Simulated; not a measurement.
## Run report: HfO2, band-structure calculation (part 1 of 2)

HfO2 (Pca2₁, 12 atoms in the cell), computed with DFT, HSE06, plane waves, PAW, no spin polarisation (unnamed code).

The structure derives from a Materials Project entry. The geometry comes from this level: r2SCAN.

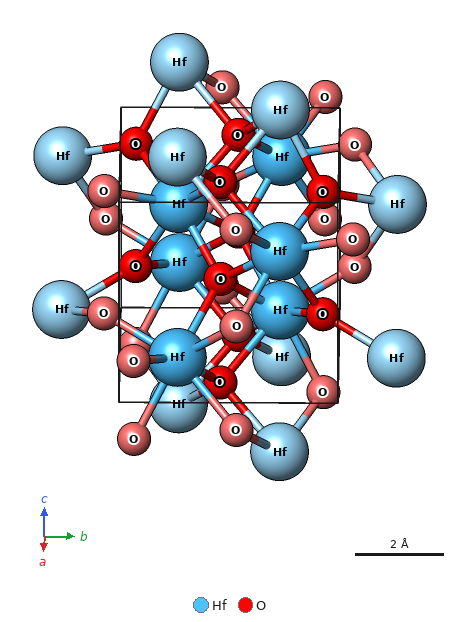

Figure 1. The structure (ball-and-stick view of the cell of the calculation, seen at an oblique angle; neighbours outside the cell are drawn fainter). An atom can appear more than once, as a periodic image. Near neighbours in the periodic cell (some may lie outside the picture): Hf has 7 O at 2.03 to 2.24 Å; O has 3 Hf at 2.03 to 2.14 Å; O has 4 Hf at 2.12 to 2.24 Å.

Input file:
```yaml
crystal:
  lattice:
    - [5.24650629, 0.0, 0.0]
    - [0.0, 5.030368924, 0.0]
    - [0.0, 0.0, 5.059299015]
  atoms:
    - { symbol: Hf, position: [0.0325089808, 0.2670184293, 0.2410876055] }
    - { symbol: Hf, position: [0.4674910192, 0.2670184293, 0.7410876055] }
    - { symbol: Hf, position: [0.5325089808, 0.7329815707, 0.2410876055] }
    - { symbol: Hf, position: [0.9674910192, 0.7329815707, 0.7410876055] }
    - { symbol: O, position: [0.3670347797, 0.0700141024, 0.3807674676] }
    - { symbol: O, position: [0.1329652203, 0.0700141024, 0.8807674676] }
    - { symbol: O, position: [0.7321736821, 0.461093307, 0.4911449269] }
    - { symbol: O, position: [0.7678263179, 0.461093307, 0.9911449269] }
    - { symbol: O, position: [0.2678263179, 0.538906693, 0.9911449269] }
    - { symbol: O, position: [0.2321736821, 0.538906693, 0.4911449269] }
    - { symbol: O, position: [0.8670347797, 0.9299858976, 0.3807674676] }
    - { symbol: O, position: [0.6329652203, 0.9299858976, 0.8807674676] }
kpoints:
  mp_grid: { grid: [4, 4, 4] }
  band_path:
    path:
      - [0.0, 0.0, 0.0]
      - [0.5, 0.0, 0.0]
      - [0.5, 0.5, 0.0]
      - [0.0, 0.5, 0.0]
      - [0.0, 0.0, 0.5]
      - [0.5, 0.0, 0.5]
      - [0.5, 0.5, 0.5]
      - [0.0, 0.5, 0.5]
      - [0.265625, -0.5, 0.354167]
      - [0.1, 0.5, 0.0]
    npoints: 1
hamiltonian:
  xc: hse06
scf:
  occupations: { method: fixed }
  n_extra_bands: 7
output:
  forces: true
  stress: true
  eigenvalues: true
```

Run on 1 × NVIDIA H100 80GB HBM3, 2 threads of AMD EPYC (Zen 3), 1656 GiB of memory available, shared host.

Output:
```
Warning: output.stress: scf.convergence.dr2_threshold = 1e-7 eV (the SCF's general default) is looser than the 1.2e-9 eV advised for a printed stress (1e-10 eV for each atom of the cell: 12). What an SCF threshold leaves in a stress goes as its square root, and in the free energy as the threshold itself, and one threshold admits the most on a small cell: of the crystals measured, under no hybrid functional and no lock of the moments, on runs that ended without the residual-converged pass, on stresses that held no estimate of that error, the worst erred by over 100 MPa in a component at 1e-7 eV an atom and by under 5 at 1e-10. Set scf.convergence.dr2_threshold to 1.2e-9 eV or tighter. The threshold is an SCF's pass mark: one that does not reach it within its budget of iterations ends unconverged, or closes short of it on a stop that the run arms, and scf.convergence.dr2_threshold's page says what that costs each kind of run
Warning: output.stress: scf.exx.energy_threshold = 1e-6 eV is looser than the 1.2e-7 eV advised for a stress under a hybrid functional (1e-8 eV for each atom of the cell: 12). Every SCF of the exchange loop can meet its threshold on dr2 while the loop round them stops early: no threshold on dr2 bounds what that leaves in the stress. Set scf.exx.energy_threshold to 1.2e-7 eV or tighter. The threshold is the loop's pass mark: a loop that does not reach it within its budget of cycles ends unconverged, and scf.exx.energy_threshold's page has the law
scf.n_extra_bands = 7 over 76 filled bands (N_el = 152.0): the run solves 83 bands
Engine: dft, x86_64-unknown-linux-gnu
Pseudopotentials: kind: paw
Pseudopotential: Hf, paw, valence charge 26, recommended cutoff 420 eV (normal), Hf.paw
Pseudopotential: O, paw, valence charge 6, recommended cutoff 420 eV (normal), O.paw
Functional definition: HSE06
  parameter a = 0.25
  parameter omega = 0.11/bohr
  exchange = pbe_x - a*pbe_x_sr(omega) + a*exact_x_sr(omega)
  correlation = pbe_c
davidson cushion auto → on  (no smearing: the cushion is to keep the highest requested band from converging to the state above it; pin scf.eigensolver.cushion to override)
Crystal: 12 atoms, lattice volume = 133.524 Å³
Basis set: ecut = 420 eV, 2597 PW (Γ), exchange–correlation on 72×72×72 points (8 copies of the dense FFT grid, shifted against one another)
Bands: 83, of which v1, the nominal top of the filled ones, is band 76 counted from 1 (75 counted from 0)
Symmetry: 4 space group operations
Space group: Pca21 (ITA 29), of the structure as read, at distance tolerance 5.1e-5 Å
k-points: 27 of 64 (time reversal used)
Non-local potential: Hf, projectors of the file, l = 0: 3, l = 1: 2, l = 2: 2, l = 3: 3
Non-local potential: O, projectors of the file, l = 0: 2, l = 1: 2, l = 2: 1
PAW form: soft (Blöchl's): semilocal exchange-correlation on the pseudo side does not see the compensation charge
PAW frozen core: Hf, regenerated for the run's functional, and the local potential with it (the file was generated under x = pbe(κ = 0.804, μ = 0.2195149727645171), c = pbe(β = 0.06672455060314922))
PAW frozen core: O, regenerated for the run's functional, and the local potential with it (the file was generated under x = pbe(κ = 0.804, μ = 0.2195149727645171), c = pbe(β = 0.06672455060314922))
PAW one-centre angular grid: Hf, 590 points (default); XC on 64 Gauss nodes
PAW one-centre angular grid: O, 110 points (default); XC on 96 Gauss nodes
Initial density: superposition of atomic densities (neutral atoms: chi_scale 0, normalization atom), corrected by the library's trained network
Initial wavefunctions: pseudopotential atomic-orbital guess
Functional: x = pbe(κ = 0.804, μ = 0.2195149727645171), c = pbe(β = 0.06672455060314922), warm-up for x = pbe(κ = 0.804, μ = 0.2195149727645171) + 0.25 (exact − pbe) at short range (hse, ω = 0.20786987370883472 Å⁻¹), c = pbe(β = 0.06672455060314922); HSE06 as pw.x's `hse` composes it (authors' and Libxc's form: `xc: wpbeh`)
SCF iter   1: F=—  HF=-67446.354627 eV  |F-HF|=—  |Δ(HF+E_count)|=         —  Δρ=3.55e-3  dr2=1.20e-2  ethr=1.77e-3  ⟨swp⟩=5.3  Hψ=9226  notcnv=0
preconditioner: auto → none  [insulator: Δε(μ)=4.500 eV  Ē_g=16.987 eV  n_scr=52 (ndim 8)  ℏωp=38.6 eV  f_vac=0.039]
SCF iter   2: F=—  HF=-67446.359297 eV  |F-HF|=—  |Δ(HF+E_count)|=   4.67e-3  Δρ=2.99e-3  dr2=9.56e-3  ethr=7.87e-6  ⟨swp⟩=4.4  Hψ=7878  notcnv=0
iter 3 solved again at ethr=3.69e-7 eV; its pass at ethr=6.29e-6 eV (dr2=5.60e-4 eV) is discarded
SCF iter   3: F=-67446.357887 eV  HF=-67446.357560 eV  |F-HF|=3.27e-4  |Δ(HF+E_count)|=   1.74e-3  Δρ=1.06e-3  dr2=5.58e-4  ethr=3.69e-7  ⟨swp⟩=2.3  Hψ=10579  notcnv=0
SCF 1 stopped early in 3 iterations: F = -67446.357887 eV  dr2 = 5.58e-4
  greatest PAW one-centre occupation: 0.999 electrons in one spin orbital (limit 2), on the Hf atom at site 2 (counted from 0), in its partial waves of l = 0
Initial density: handed on by an earlier stage of this run
Initial wavefunctions: those handed on with the density
Functional: x = pbe(κ = 0.804, μ = 0.2195149727645171) + 0.25 (exact − pbe) at short range (hse, ω = 0.20786987370883472 Å⁻¹), c = pbe(β = 0.06672455060314922); HSE06 as pw.x's `hse` composes it (authors' and Libxc's form: `xc: wpbeh`)
Exchange kernel: α = 0.2500, screened, ω = 0.2079 Å⁻¹, Wigner–Seitz truncation, v(0) = 1045.6575 eV·Å³, q-mesh 4×4×4, nearest image of the exchange supercell L = 20.12 Å, pair-density grid 32×30×30, without the augmentation charges, whose exchange is taken in its separable form by FFT convolution over the k-point mesh (sized by the pseudopotential files, 36×36×36 at the most), smooth part of the exact exchange by density-matrix convolution in up to 5.44 GiB of GPU memory as planned if the GPU has room (build and FFT work areas not counted)
Frozen-core exchange: fock
SCF iter   1: F=—  HF=-67447.280788 eV  |F-HF|=—  |Δ(HF+E_count)|=         —  Δρ=1.06e-2  dr2=1.56e-1  ethr=3.67e-6  ⟨swp⟩=6.1  Hψ=11961  notcnv=0
preconditioner: auto → none  [insulator: Δε(μ)=6.308 eV  Ē_g=20.409 eV  n_scr=52 (ndim 8)  ℏωp=38.6 eV  f_vac=0.040]
SCF iter   2: F=—  HF=-67447.073159 eV  |F-HF|=—  |Δ(HF+E_count)|=   2.08e-1  Δρ=7.22e-3  dr2=4.40e-2  ethr=3.67e-6  ⟨swp⟩=4.1  Hψ=8880  notcnv=0
SCF iter   3: F=—  HF=-67447.060951 eV  |F-HF|=—  |Δ(HF+E_count)|=   1.22e-2  Δρ=2.17e-3  dr2=1.09e-2  ethr=3.67e-6  ⟨swp⟩=4.0  Hψ=8399  notcnv=0
SCF iter   4: F=—  HF=-67447.143509 eV  |F-HF|=—  |Δ(HF+E_count)|=   8.26e-2  Δρ=2.17e-3  dr2=7.50e-3  ethr=2.02e-6  ⟨swp⟩=4.0  Hψ=8699  notcnv=0
SCF iter   5: F=—  HF=-67447.140527 eV  |F-HF|=—  |Δ(HF+E_count)|=   2.98e-3  Δρ=1.19e-3  dr2=1.54e-3  ethr=2.02e-6  ⟨swp⟩=4.0  Hψ=7179  notcnv=0
SCF iter   6: F=—  HF=-67447.140075 eV  |F-HF|=—  |Δ(HF+E_count)|=   4.51e-4  Δρ=2.11e-4  dr2=1.99e-4  ethr=9.12e-7  ⟨swp⟩=3.0  Hψ=5856  notcnv=0
SCF iter   7: F=—  HF=-67447.141755 eV  |F-HF|=—  |Δ(HF+E_count)|=   1.68e-3  Δρ=3.82e-4  dr2=2.35e-4  ethr=1.65e-8  ⟨swp⟩=4.7  Hψ=8784  notcnv=0
SCF iter   8: F=-67447.141671 eV  HF=-67447.141678 eV  |F-HF|=7.00e-6  |Δ(HF+E_count)|=   7.73e-5  Δρ=7.43e-5  dr2=1.06e-5  ethr=1.65e-8  ⟨swp⟩=4.1  Hψ=7144  notcnv=0
SCF 2 stopped early in 8 iterations: F = -67447.141671 eV  dr2 = 1.06e-5
  Residual-converged pass: ⟨swp⟩=4.0  Hψ=7193  notcnv=0  max |occ|·‖R‖ = 6.6e-6 eV (tolerance 6.7e-6 eV)  dr2=1.06e-5  dr2_onsite=9.16e-7  max |Δocc| = 0.0e0
  greatest PAW one-centre occupation: 1.002 electrons in one spin orbital (limit 2), on the Hf atom at site 2 (counted from 0), in its partial waves of l = 0
hybrid outer 1: dexx = +9.155e-2 eV, tail = 4.23e-3 eV
Exchange kernel: α = 0.2500, screened, ω = 0.2079 Å⁻¹, Wigner–Seitz truncation, v(0) = 1045.6575 eV·Å³, q-mesh 4×4×4, nearest image of the exchange supercell L = 20.12 Å, pair-density grid 32×30×30, without the augmentation charges, whose exchange is taken in its separable form by FFT convolution over the k-point mesh (sized by the pseudopotential files, 36×36×36 at the most), smooth part of the exact exchange by density-matrix convolution in up to 5.44 GiB of GPU memory as planned if the GPU has room (build and FFT work areas not counted)
Frozen-core exchange: fock
SCF iter   1: F=—  HF=-67447.139129 eV  |F-HF|=—  |Δ(HF+E_count)|=         —  Δρ=1.29e-4  dr2=1.02e-5  ethr=1.39e-5  ⟨swp⟩=2.1  Hψ=4943  notcnv=0
preconditioner: auto → none  [insulator: Δε(μ)=6.130 eV  Ē_g=20.161 eV  n_scr=52 (ndim 8)  ℏωp=38.6 eV  f_vac=0.046]
SCF iter   2: F=—  HF=-67447.139152 eV  |F-HF|=—  |Δ(HF+E_count)|=   2.34e-5  Δρ=5.47e-5  dr2=1.92e-6  ethr=5.87e-9  ⟨swp⟩=4.9  Hψ=8588  notcnv=0
SCF iter   3: F=—  HF=-67447.139152 eV  |F-HF|=—  |Δ(HF+E_count)|=   2.22e-8  Δρ=2.48e-5  dr2=2.71e-7  ethr=1.02e-9  ⟨swp⟩=3.0  Hψ=5689  notcnv=0
SCF iter   4: F=—  HF=-67447.139154 eV  |F-HF|=—  |Δ(HF+E_count)|=   1.25e-6  Δρ=1.14e-5  dr2=1.34e-7  ethr=9.61e-11  ⟨swp⟩=5.8  Hψ=7233  notcnv=0
SCF iter   5: F=—  HF=-67447.139154 eV  |F-HF|=—  |Δ(HF+E_count)|=   3.76e-8  Δρ=1.53e-6  dr2=3.70e-9  ethr=8.54e-11  ⟨swp⟩=3.0  Hψ=5799  notcnv=0
SCF iter   6: F=-67447.139154 eV  HF=-67447.139154 eV  |F-HF|=5.82e-11  |Δ(HF+E_count)|=  6.26e-10  Δρ=2.77e-7  dr2=1.35e-9  ethr=2.64e-12 (applied; sched 1.61e-12)  ⟨swp⟩=3.5  Hψ=6387  notcnv=0
SCF 3 converged in 6 iterations: F = -67447.139154 eV  dr2 = 1.35e-9
  Residual-converged pass: ⟨swp⟩=3.0  Hψ=5106  notcnv=0  max |occ|·‖R‖ = 1.0e-6 eV (tolerance 1.1e-6 eV)  dr2=1.35e-9  dr2_onsite=2.78e-11  max |Δocc| = 0.0e0
  greatest PAW one-centre occupation: 1.003 electrons in one spin orbital (limit 2), on the Hf atom at site 3 (counted from 0), in its partial waves of l = 0
hybrid outer 2: dexx = +9.573e-6 eV, tail = 5.58e-7 eV, Δε = 8.47e-3 eV (about 3.02e-4 eV left of the loop's levels), ΔF = 4.41e-3 eV/Å (tail 1.77e-3)
Exchange kernel: α = 0.2500, screened, ω = 0.2079 Å⁻¹, Wigner–Seitz truncation, v(0) = 1045.6575 eV·Å³, q-mesh 4×4×4, nearest image of the exchange supercell L = 20.12 Å, pair-density grid 32×30×30, without the augmentation charges, whose exchange is taken in its separable form by FFT convolution over the k-point mesh (sized by the pseudopotential files, 36×36×36 at the most), smooth part of the exact exchange by density-matrix convolution in up to 5.44 GiB of GPU memory as planned if the GPU has room (build and FFT work areas not counted)
Frozen-core exchange: fock
SCF iter   1: F=—  HF=-67447.139153 eV  |F-HF|=—  |Δ(HF+E_count)|=         —  Δρ=7.07e-6  dr2=5.13e-8  ethr=1.83e-9  ⟨swp⟩=5.6  Hψ=5436  notcnv=0
preconditioner: auto → none  [insulator: Δε(μ)=6.131 eV  Ē_g=20.161 eV  n_scr=52 (ndim 8)  ℏωp=38.6 eV  f_vac=0.046]
SCF iter   2: F=-67447.139153 eV  HF=-67447.139153 eV  |F-HF|=5.82e-10  |Δ(HF+E_count)|=   1.29e-8  Δρ=1.86e-6  dr2=2.69e-9  ethr=3.19e-11  ⟨swp⟩=3.9  Hψ=6765  notcnv=0
SCF 4 converged in 2 iterations: F = -67447.139153 eV  dr2 = 2.69e-9
  Residual-converged pass: ⟨swp⟩=3.0  Hψ=5454  notcnv=0  max |occ|·‖R‖ = 1.5e-6 eV (tolerance 1.5e-6 eV)  dr2=2.72e-9  dr2_onsite=4.47e-10  max |Δocc| = 0.0e0
```

Cost: the HSE06 single point behind this (12 atoms in its input) needed 2.3 min (wall time) on one NVIDIA H100 GPU, with 2 threads of AMD EPYC 7R13 (Zen 3). The machine was shared with other jobs. The unnamed code was a development build.
